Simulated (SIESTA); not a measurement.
## Energy of LiO along an even scaling of the cell

System: LiO (2 atoms in the cell).
Method: Kohn-Sham DFT of a periodic cell, PBEsol, PseudoDojo 0.4 standard, converted to PSML, no spin polarisation (SIESTA 5.4.2).

The 7 runs differ only in the geometry, by an even scaling of the cell at fixed fractional positions. The structure derives from a Materials Project entry.

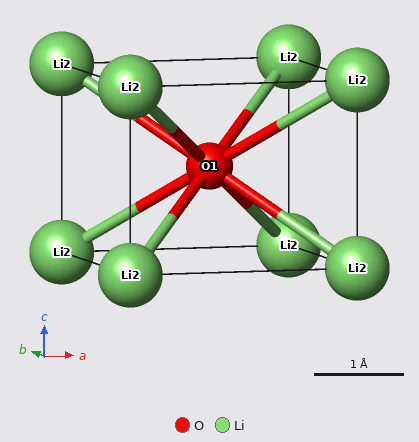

Figure 1. The structure of run 4 (ball-and-stick view of the cell of the calculation, seen at an oblique angle; atoms are numbered from 1 in the order of the input). An atom can appear more than once, as a periodic image.

### Input of run 4
```
SystemName                      LiO
SystemLabel                     LiO
NumberOfSpecies                 2
NumberOfAtoms                   2
%block ChemicalSpeciesLabel
  1   8 O
  2   3 Li
%endblock ChemicalSpeciesLabel

LatticeConstant                 1.0 Ang
%block LatticeVectors
     2.6716060000     0.0000000000     0.0000000000
     0.0000000000     2.6716060000     0.0000000000
     0.0000000000     0.0000000000     2.1318820000
%endblock LatticeVectors
AtomicCoordinatesFormat         Fractional
%block AtomicCoordinatesAndAtomicSpecies
     0.5000000000     0.5000000000     0.5000000000  1  O
     0.0000000000     0.0000000000     0.0000000000  2  Li
%endblock AtomicCoordinatesAndAtomicSpecies

%block kgrid.MonkhorstPack
   10   0   0  0.0
    0  10   0  0.0
    0   0  12  0.0
%endblock kgrid.MonkhorstPack
XC.Functional                   GGA
XC.Authors                      PBEsol
PAO.BasisSize                   DZP
PAO.EnergyShift                 0.003 Ry
Mesh.Cutoff                     800 Ry
OccupationFunction              FD
ElectronicTemperature           0.05 eV
MaxSCFIterations                120
SCF.MustConverge                false
SCF.Mixer.Method                Pulay
SCF.Mixer.Weight                0.25
SCF.Mixer.History               8
SCF.DM.Tolerance                5.0e-05
SCF.H.Tolerance                 1.0e-03 eV
WriteForces                     true
Charge.Mulliken                 end
%block PAO.PolarizationScheme
  Li non-perturbative
%endblock PAO.PolarizationScheme
%block PAO.Basis
  Li 3
  n=1 0 2
    2.788 0.000
  n=2 0 2
    9.500 0.000
  n=2 1 1
    9.500
%endblock PAO.Basis
```

Command:
```bash
siesta LiO.fdf > LiO.out 2>&1
```

Lattice vectors (Å) and fractional positions of run 4:
```
   2.671606    0.000000    0.000000
   0.000000    2.671606    0.000000
   0.000000    0.000000    2.131882
O   0.500000  0.500000  0.500000
Li  0.000000  0.000000  0.000000
```

Run 2 differs from it as follows:
```diff
-     2.6716060000     0.0000000000     0.0000000000
-     0.0000000000     2.6716060000     0.0000000000
-     0.0000000000     0.0000000000     2.1318820000
+     2.6354987900     0.0000000000     0.0000000000
+     0.0000000000     2.6354987900     0.0000000000
+     0.0000000000     0.0000000000     2.1030692518
```

### Results, with one run withheld

| run | volume per atom (Å³) | free energy per atom, from the lowest run given (meV) | pressure (GPa) |
| --- | --- | --- | --- |
| 1 | 7.152 | 0.00 | 1.11 |
| 2 | 7.304 | ? | ? |
| 3 | 7.456 | 1.93 | −3.00 |
| 4 | 7.608 | 5.67 | −4.83 |
| 5 | 7.760 | 11.04 | −6.45 |
| 6 | 7.912 | 17.87 | −7.93 |
| 7 | 8.065 | 26.04 | −9.22 |

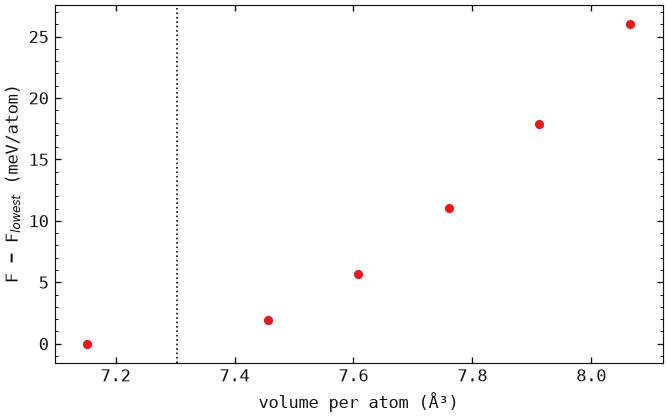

Figure 2. Free energy per atom of the runs given; the dotted line marks run 2.

Estimate the energy of run 2 from the others.

A cubic polynomial in V^(−2/3) (the Birch–Murnaghan form), fitted to the 6 runs given, misses them by at most 0.01 meV per atom. With x = V^(−2/3) − 0.25759 Å⁻², it reads F = 6.9737 − 1470.2 x + 74402 x² + 9729.1 x³ (meV per atom). At run 2 it gives −0.03 meV per atom, and the run itself gives −0.02. The slope of the fit gives a pressure −dF/dV of −1.05 GPa there, and the run prints −1.03 GPa. The fit has its minimum at 7.230 Å³ per atom, where V d²F/dV² gives 105 GPa. Cell shape and fractional positions are held, so this is the stiffness under even scaling; the relaxed bulk modulus wasn't computed.

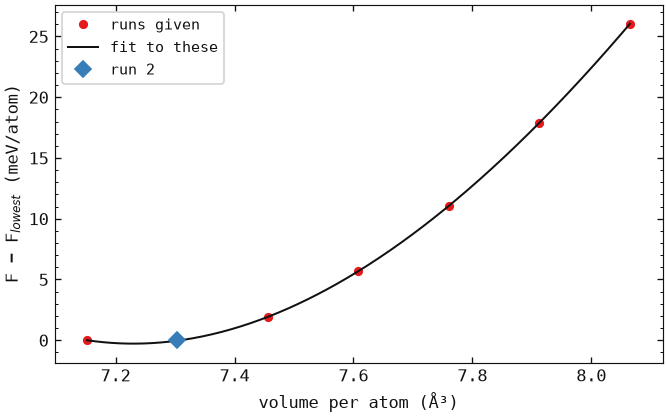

Figure 3. The fit and the withheld run.

### Some lines of the output (run 2)
```
[...]
outcell: Cell volume (Ang**3)        :     14.6076
stepf: Fermi-Dirac step function
siesta: Etot    =      -642.923905
siesta: FreeEng =      -642.929225
        iscf     Eharris(eV)        E_KS(eV)     FreeEng(eV)     dDmax    Ef(eV) dHmax(eV)
siesta: E_KS(eV) =             -643.0056
siesta: E_KS - E_eggbox =      -643.0056
siesta: Etot    =      -643.005564
siesta: FreeEng =      -643.014550
siesta:         Fermi =     -11.998125
siesta: Cell volume =         14.607612 Ang**3
    Orbital volume contribution        =           1.901623 eV
```

Notes: Points of doubt noted for this run: mulliken charges of long orbitals. The cell holds an odd number of electrons but the run has no spin polarisation. With a small basis of atomic orbitals these values can differ much from converged plane-wave results.

Cost: 7 timed runs behind this (PBEsol single point; inputs of 2 atoms) took 31 to 35 s of wall time each (median 33 s), on one thread of AMD EPYC 9R45 (Zen 5). Launch command of the longest: `siesta < LiO.fdf > LiO.out 2>&1`. The hosts were shared with other jobs.
